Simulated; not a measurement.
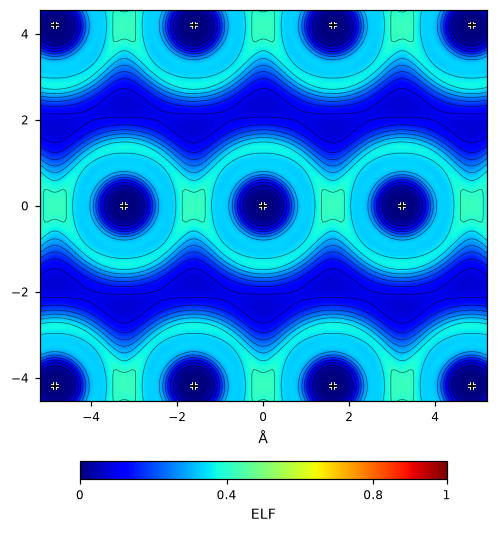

The electron localisation function on a plane through atoms (crosses mark nuclei in the plane).

The calculation used an electronic-structure code, DFT PBE, scalar-relativistic, plane waves, PAW.

Candidates:
A. C, a = 2.59 Å, b = 2.59 Å, c = 3.75 Å, α = 90.00°, β = 90.00°, γ = 90.00°. Space group I4₁/amd; changed on purpose from its base cell (strain +0.025 along x and y, +0.050 along z, atoms carried along); computed pressure about −35 GPa in this cell.
B. Sn, a = 5.93 Å, b = 5.93 Å, c = 3.23 Å, α = 90.00°, β = 90.00°, γ = 90.00°. Space group I4₁/amd; a cell that goes back to a database of computed crystals (as listed there, or changed since), not necessarily the ambient phase.

**Which candidate gave the map?**

Candidate B: Sn on the (110) plane of the conventional cell, which holds Sn. Sn–Sn (3.23 Å): the ELF is about 0.40 at the midpoint.

Cost: of two timed runs behind this, the shorter needed 2.1 s of wall time and the longer 90 s, on 1 to 2 threads of Intel Xeon Platinum 8259CL (Skylake/Cascade Lake) or Intel Xeon at 2.5 GHz (Skylake/Cascade Lake). Shared hosts; development build.
